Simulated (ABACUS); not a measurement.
**NiSi₂: 7 runs along one coordinate**

System: NiSi₂ (3 atoms in the cell).
Method: Kohn-Sham DFT of a periodic cell, PBEsol, PseudoDojo NC SR 0.4.1 PBEsol standard, spin-polarised (ABACUS 3.10.1).

The 7 runs differ only in the geometry, by an even scaling of the cell at fixed fractional positions. The structure derives from an entry of the Crystallography Open Database.

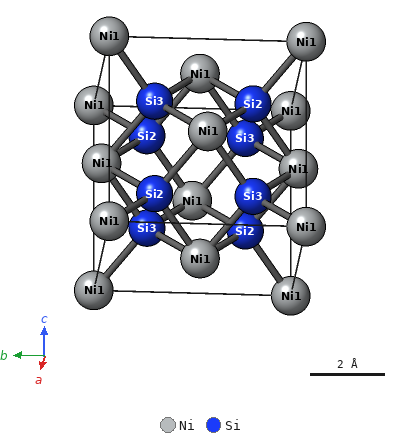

Figure 1. The structure of run 4 (ball-and-stick view of the cell 4 times as large as that of the calculation, set on its symmetry axes, seen at an oblique angle; atoms are numbered from 1 in the order of the input). An atom can appear more than once, as a periodic image.

**Input of run 4**
```
INPUT_PARAMETERS
suffix              Si2Ni
calculation         scf
basis_type          pw
pseudo_dir          ./
symmetry            1
dft_functional      pbesol
ecutwfc             98
pseudo_rcut         7
nspin               2
nbands              18
ks_solver           dav
smearing_method     fd
smearing_sigma      0.00367493
scf_thr             1e-08
scf_nmax            100
mixing_type         broyden
mixing_beta         0.4
cal_force           1
cal_stress          1
kpar                4
```

**File STRU of run 4**
```
ATOMIC_SPECIES
Ni 58.6934 Ni.upf
Si 28.0850 Si.upf

LATTICE_CONSTANT
1.8897261246

LATTICE_VECTORS
0.0000000000 2.7030000000 2.7030000000
2.7030000000 0.0000000000 2.7030000000
2.7030000000 2.7030000000 0.0000000000

ATOMIC_POSITIONS
Direct

Ni
0.0
1
0.0000000000 0.0000000000 0.0000000000 1 1 1 mag 1

Si
0.0
2
0.7500000000 0.7500000000 0.7500000000 1 1 1 mag 0
0.2500000000 0.2500000000 0.2500000000 1 1 1 mag 0
```

**File KPT of run 4**
```
K_POINTS
0
Gamma
9 9 9 0 0 0
```

Command:
```bash
OMP_NUM_THREADS=1 mpirun -np 4 abacus > log
```

Run 5 differs from it as follows:
```diff
-0.0000000000 2.7030000000 2.7030000000
-2.7030000000 0.0000000000 2.7030000000
-2.7030000000 2.7030000000 0.0000000000
+0.0000000000 2.7209011839 2.7209011839
+2.7209011839 0.0000000000 2.7209011839
+2.7209011839 2.7209011839 0.0000000000
```

**Results, with one run withheld**

| run | volume per atom (Å³) | free energy per atom, from the lowest run given (meV) | pressure (GPa) |
| --- | --- | --- | --- |
| 1 | 12.376 | 20.18 | 9.63 |
| 2 | 12.639 | 7.59 | 5.76 |
| 3 | 12.902 | 1.05 | 2.26 |
| 4 | 13.166 | 0.00 | −0.93 |
| 5 | 13.429 | ? | ? |
| 6 | 13.692 | 12.44 | −6.47 |
| 7 | 13.956 | 25.05 | −8.86 |

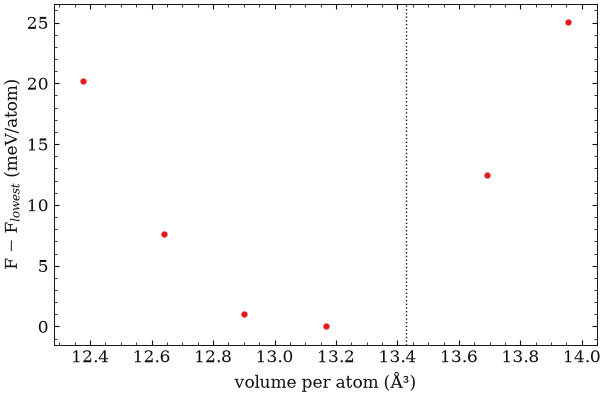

Figure 2. Free energy per atom of the runs given; the dotted line marks run 5.

What should run 5 give?

A cubic polynomial in V^(−2/3) (the Birch–Murnaghan form), fitted to the 6 runs given, misses them by at most 0.01 meV per atom. With x = V^(−2/3) − 0.17993 Å⁻², it reads F = −0.2182 − 134.8 x + 4.4021e+05 x² − 1.6346e+05 x³ (meV per atom). At run 5 it gives 3.96 meV per atom, and the run itself gives 3.95. The slope of the fit gives a pressure −dF/dV of −3.83 GPa there, and the run prints −3.83 GPa. The fit has its minimum at 13.086 Å³ per atom, where V d²F/dV² gives 155 GPa: the bulk modulus at this level, since symmetry fixes the shape and the positions.

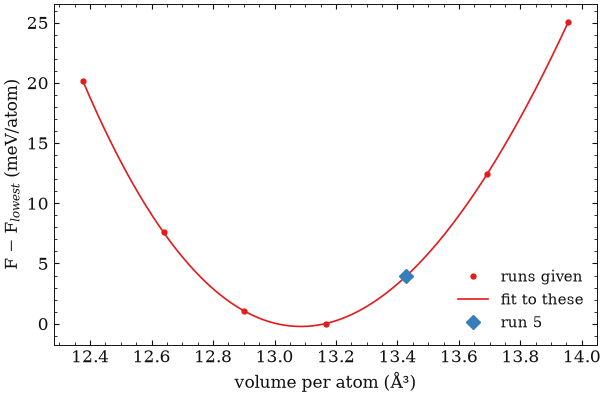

Figure 3. The fit and the withheld run.

**Some lines of the output (run 5)**
```
[...]
 E_Fermi        0.9416435818         12.8117181982
 E_Fermi        0.9524752169         12.9590901530
 E_Fermi        0.9531943090         12.9688739041
 E_Fermi        0.9524139678         12.9582568165
 E_Fermi        0.9522103638         12.9554866426
 E_Fermi        0.9525921377         12.9606809432
 E_Fermi        0.9527217264         12.9624440877
 E_Fermi        0.9527445277         12.9627543151
 E_KS(sigma->0) -352.3268940128      -4793.6533172165
 E_Fermi        0.9527387365         12.9626755217
 final etot is -4793.6566304 eV
 EFERMI = 12.962675522 eV
 TOTAL-PRESSURE: -38.324331 KBAR
 !FINAL_ETOT_IS -4793.6566303974095717 eV
```

Wall times with 3 atoms in the input: PBEsol single point, 19 s on 4 MPI ranks of Intel Xeon 6975P-C (Granite Rapids); PBEsol equation of state (6 runs), 42 to 57 s each on 4 MPI ranks of AMD EPYC 7R43 (Zen 3). This isn't a like-for-like benchmark. The hosts were shared, so the times are rough.
